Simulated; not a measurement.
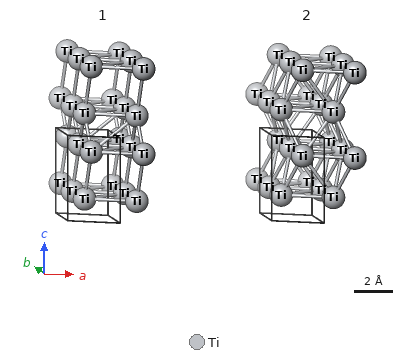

Two geometries of a crystal of Ti (set up in P-1), drawn at one scale. One is the start of a relaxation, the other its converged end. Style: ball-and-stick. Shown: the cell of the calculation, repeated 2 × 3 × 2 with one cell outlined, slightly off an axis.

Method: DFT r2SCAN, scalar-relativistic, plane waves, PAW. (plane-wave cutoff 500 eV; k-point mesh 12 × 12 × 8; occupations gaussian; smearing width 0.15 eV; no spin polarisation; cell and atoms relaxed; force threshold 0.01 eV/Å; at most 80 steps)

Question: Which geometry has the lower energy?

Answer: Structure 2 is the relaxed one. Case: all atoms moved at random, sigma 0.4 Å for each component; relaxed back. Over 6 accepted moves (7 points after the start) the energy falls by 324 meV per atom. Largest force component: 2.2 eV/Å at the start, 0.00034 eV/Å at the end. The pressure goes from 2.19 to 0.00 GPa. At 1 point the geometry stayed and the basis and grid were re-selected for the new cell (energy shift of less than 0.05 meV per atom at most each time). The largest moves relative to the cell, 0.44 Å, are those of Ti atoms. The drawn cell changes at constant volume: a = b unchanged at 2.936 Å, c 4.636 → 4.639 Å (+0.1 %). Among the contacts that change: Ti–Ti 3.649 → 2.873 Å, Ti–Ti 2.256 → 2.872 Å, Ti–Ti 3.238 → 2.873 Å, Ti–Ti 2.622 → 2.873 Å. New bonds form: Ti–Ti (3.65 → 2.87 Å). The space group (tolerance 0.01 Å) goes from P-1 (No. 2) to P6_3/mmc (No. 194).

Timing: the r2SCAN cell relaxation behind this (2 atoms in its input) took 5.5 min of wall time on one thread of Arm Neoverse V1, with a peak memory of 0.72 GiB. Launch command: `dft run input.yaml --threads 1 --pin off --max-ram 2560MiB --backend cpu --events-out ev --progress --plain --runs-dir out`. The host was shared, and the program was a development build.
